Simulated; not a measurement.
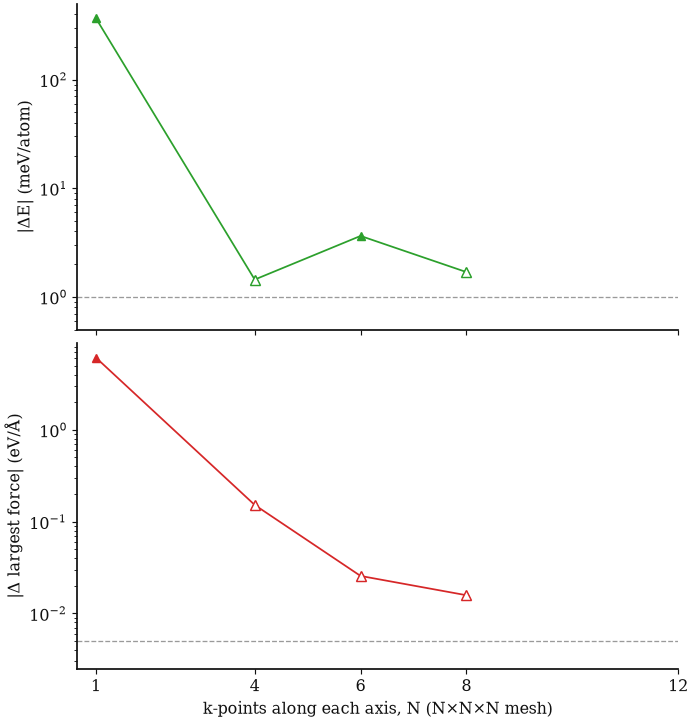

Scan of the k-point mesh.
Ti2C (P1, 3 atoms in the cell); the program, DFT PBEsol, scalar-relativistic, plane waves, PAW; cutoff 420 eV, Gaussian smearing of 0.1 eV.
ΔE is the free energy less its value at the densest setting, 12×12×12.
Dashed lines or grey bands mark the tolerance: 1 meV/atom and 0.005 eV/Å.
On logarithmic panels, open markers lie below the reference value and filled ones above.
The atoms sit off their equilibrium sites.

What is enough for the free energy to 1 meV/atom?

Answer. The free energy at the last setting but one, 8×8×8, is still more than 1 meV/atom from the densest setting's value, so the scan doesn't show it converged. It is off by 370 meV/atom at 1×1×1, 3.6 meV/atom at 6×6×6 and 1.7 meV/atom at 8×8×8. The system is metallic at this level, and the Fermi surface makes the k-point sum converge slowly and unevenly.

How does the largest force behave (tolerance 0.005 eV/Å)?

Answer. The largest force at the last setting but one, 8×8×8, is still more than 0.005 eV/Å from the densest setting's value, so the scan doesn't show it converged. It is off by 6.1 eV/Å at 1×1×1, 0.026 eV/Å at 6×6×6 and 0.016 eV/Å at 8×8×8.

Time and hardware: 5 timed runs behind this (PBEsol single point; inputs of 3 atoms) needed 0.72 to 41 s of wall time each (median 5.4 s), on one thread of Intel Xeon at 2.7 GHz. Launch command: `dft run input.yaml --threads 1 --pin off --max-ram 2560MiB --backend cpu --events-out ev --progress --plain --runs-dir out`. The hosts were shared with other jobs. The program was a development build.
